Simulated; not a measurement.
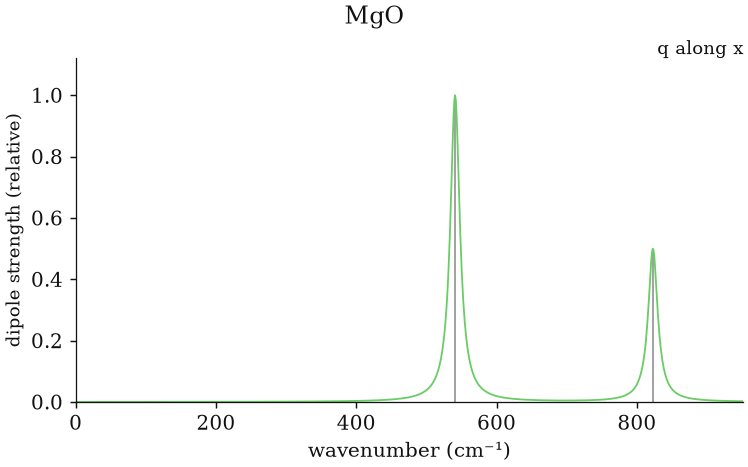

The picture above shows the polar optical modes, transverse and longitudinal, approaching the zone centre along x for MgO, space group Fm-3m (No. 225). Lines are broadened by Lorentzians of 16 cm⁻¹ full width; the spectrum is scaled to its strongest line.

Starting cell:
```xyz
2
Lattice="0.0000 2.0005 2.0005 2.0005 0.0000 2.0005 2.0005 2.0005 0.0000" Properties=species:S:1:pos:R:3 pbc="T T T"
Mg    0.0000    0.0000    0.0000
O     2.0005    2.0005    2.0005
```

Calculation: optical phonons of an insulator on the approach to the zone centre along x, y and z with the field of polar modes, imaginary frequencies are negative; plane waves with PAW datasets. Level: PBE, no spin polarisation.

- wave cutoff: 420 eV
- k mesh: 10×10×10
- occupations: fixed
- pressure: 40 GPa

> Which of the stronger lines are transverse and which longitudinal?

The transverse (TO, twofold) lines lie at 540.9 and the longitudinal (LO) ones at 822.9 cm⁻¹, the same along x, y and z by the cubic symmetry.

The PBE phonon run behind this took 4.6 s of wall time on one thread of Intel Xeon 6975P-C (Granite Rapids), with a peak memory of 0.4 GiB. Command: `dft run input.yaml --threads 1 --pin off --max-ram 3072MiB --backend cpu --events-out ev --progress --plain --runs-dir out`. The host was shared, so the time is rough. The program was a development build.
